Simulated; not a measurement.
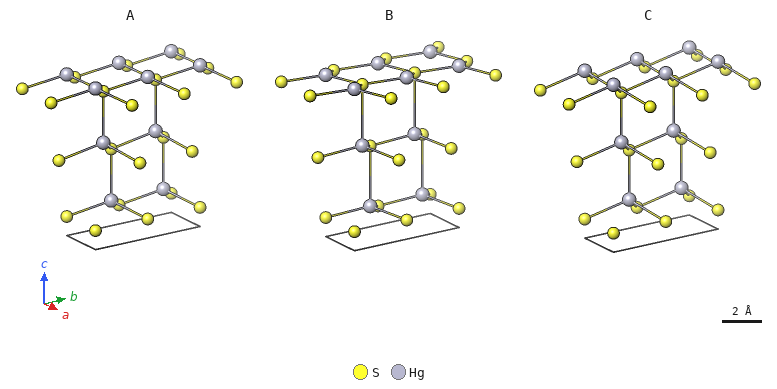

3 geometries from one relaxation of a slab of composition HgS (cut from the F-43m phase), in shuffled order. Style: ball-and-stick. Shown: the 1 × 2 repeat of the cell, outlined in the plane, without the vacuum, slightly off an axis.

The slab is the (1 1 1) face of HgS.

Computed with DFT PBE, scalar-relativistic, plane waves, PAW. Settings: plane-wave cutoff 420 eV; k-point mesh 9 × 9 × 1; occupations gaussian; smearing width 0.1 eV; no spin polarisation; dipole correction; atoms relaxed in a fixed cell; force threshold 0.02 eV/Å; at most 60 steps.

### Order the frames from highest to lowest energy.

C, A, B. They are steps 0, 1, 4, at +0.490 eV per cell of the calculation, +0.212 eV per cell of the calculation relative to the last. The atom that moves furthest relative to the layer's centre is an S atom (0.44 Å along the normal (+c)). Largest moves by element: S 0.44 Å, Hg 0.34 Å. The cell stays as it was. Some distances before and after: Hg–S 2.594 → 3.210 Å, Hg–S 2.594 → 3.155 Å, Hg–S 2.594 → 2.455 Å, Hg–S 2.594 → 2.486 Å. Among the angles between lasting bonds that change: Hg–S–Hg 109.5° → 119.3°, S–Hg–S 109.5° → 119.3°, Hg–S–Hg 109.5° → 116.9°. After 4 geometry steps the energy has fallen by 0.490 eV per cell of the calculation. Largest force component: 0.98 eV/Å at the start, 0.014 eV/Å at the end. Cost: 62 s on 2 threads of Arm Neoverse V1, with other jobs on the host, peak memory 0.61 GiB.
